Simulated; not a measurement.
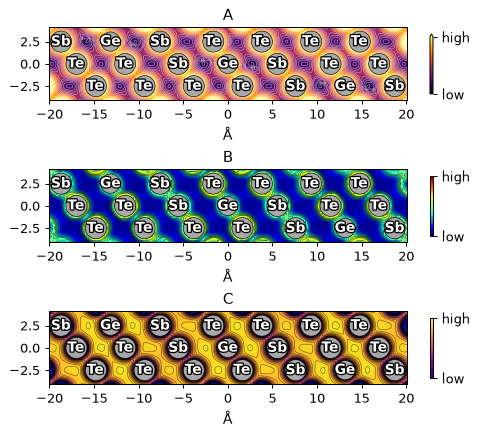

GeSb$_{2}$Te$_{4}$: 3 fields on the (110) plane of the conventional cell, with unlabelled colour scales. Grey discs cover the atomic cores.

Space group R-3m; a cell that goes back to a database of computed crystals (as listed there, or changed since), not necessarily the ambient phase; started from the database_166 prototype, which need not be the ambient phase.

These are results of DFT PBE, scalar-relativistic, plane waves, PAW, not measurements.

**Which field does each panel show? The fields are: electron localisation function, electrostatic potential energy of an electron and valence pseudo-density.**

Panel A: valence pseudo-density. Panel B: electron localisation function. Panel C: electrostatic potential energy of an electron (low next to the atoms, rising into the space between them). From the grid: Ge–Te (2.99 Å): ρ is about 0.27 e/Å³ halfway; the ELF peaks at about 0.65 in the valence shell of Te, 1.3 Å from its nucleus, and is about 0.55 at the midpoint. Sb–Te (3.04 Å): ρ at the midpoint is about 0.29 e/Å³; the ELF peaks at about 0.65 between the atoms.

Timing: the PBE cell relaxation behind this (7 atoms in its input) needed 3.2 min of wall time on 4 threads of AMD EPYC 7R43 (Zen 3), with a peak memory of 2 GiB. Launch command: `dft run input.yaml --threads 4 --pin off --max-ram 10240MiB --backend cpu --events-out ev --progress --plain --runs-dir out`. The host was shared, and the program was a development build.
